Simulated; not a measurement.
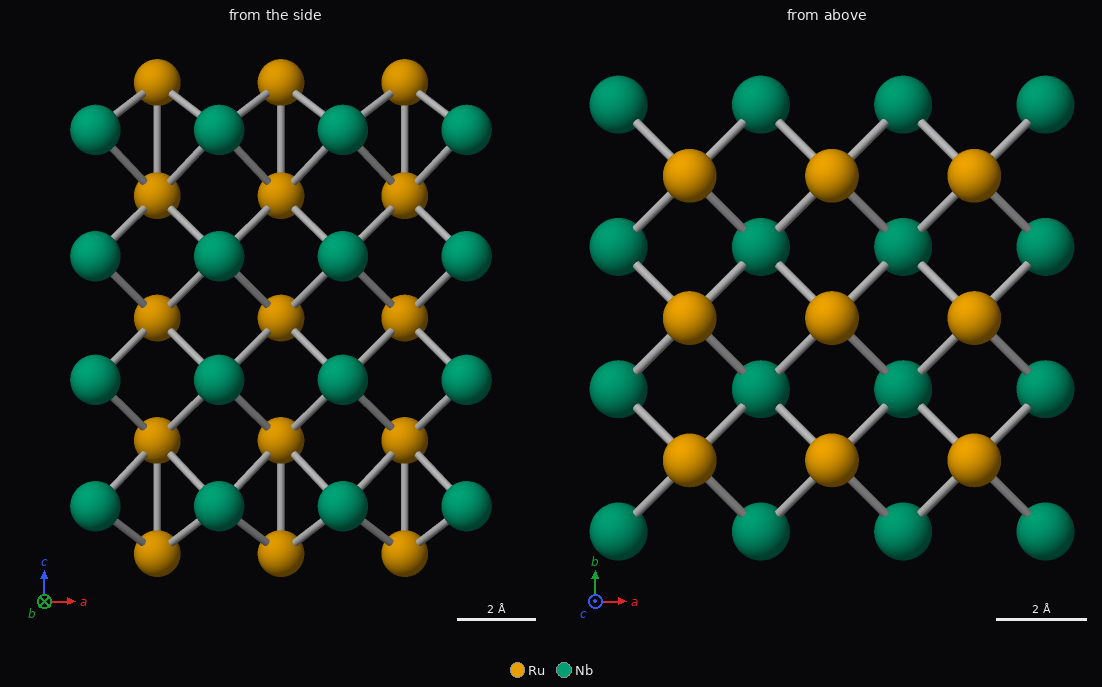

A ball-and-stick picture of a periodic slab, seen from the side and from above. The surface normal points up in side views; the vacuum is left out. 3×3 cells are drawn in the plane, with atoms at the edges repeated.

The cell holds 4 Nb, 5 Ru. The slab was cut from bulk NbRu (Pm-3m).

### Which species face the vacuum on either side?

The top face ends in Ru, the bottom face in Ru. The two faces are alike.

### What is the slab's thickness, atom centre to atom centre?

About 12 Å from the lowest to the highest atom.

### Give the sequence of planes from the top.

Nine planes: Ru / Nb / Ru / Nb / Ru / Nb / Ru / Nb / Ru.

### Which crystal face is exposed?

(1 0 0).

Provenance: a structure based on an entry of the Crystallography Open Database, from which, or from its relaxed cell, a slab was cut. The atoms were relaxed in a fixed cell with DFT PBE, scalar-relativistic, plane waves, PAW.

Time and hardware: the PBE relaxation behind this (9 atoms in its input) took 5.8 min on one thread (processor not recorded). The command was `dft run input.yaml --threads 1 --pin off --max-ram 3072MiB --backend cpu --events-out ev --progress --plain --runs-dir out`. The program was a development build.
